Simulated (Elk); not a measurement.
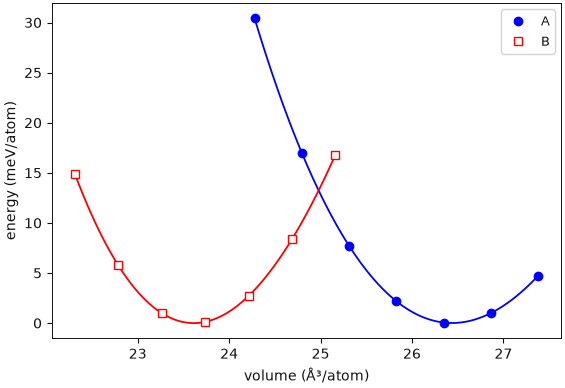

The figure compares two calculations of the energy against volume, each curve from its own zero. The first is for CdSe, space group Fm-3m (No. 225).

The cell holds 2 atoms.

How it was computed, with Elk 11.2.3 (patched build): all-electron LAPW DFT, no spin polarisation; energies at scaled volumes of the given cell, shape and fractions fixed, counted from the fit's minimum, third-order Birch-Murnaghan fit. Level: PBE.

```tsv
setting	value
k mesh	8×8×8
occupations	Fermi–Dirac
smearing width	0.05 eV
potentials	APW+lo converged
program settings	rgkmax 10
```

In the second, Cd is replaced by Ca on all its sites, which gives CaSe in the same structure.

### Which of A and B is the second calculation, and what did the change do?

A. The equilibrium volume rises from 23.61 to 26.44 Å³/atom (+12 %) and the bulk modulus falls from 59.8 to 47.8 GPa (−20 %).

V0 and the bulk modulus come from third-order Birch–Murnaghan fits.

Of two timed runs behind this (PBE single point; inputs of 2 atoms), the shorter took 2.8 min of wall time and the longer 3 min, on 4 threads of Arm Neoverse V1 or Arm Neoverse V2. Launch command: `OMP_NUM_THREADS=4 elk`. The hosts were shared, so the times are rough.
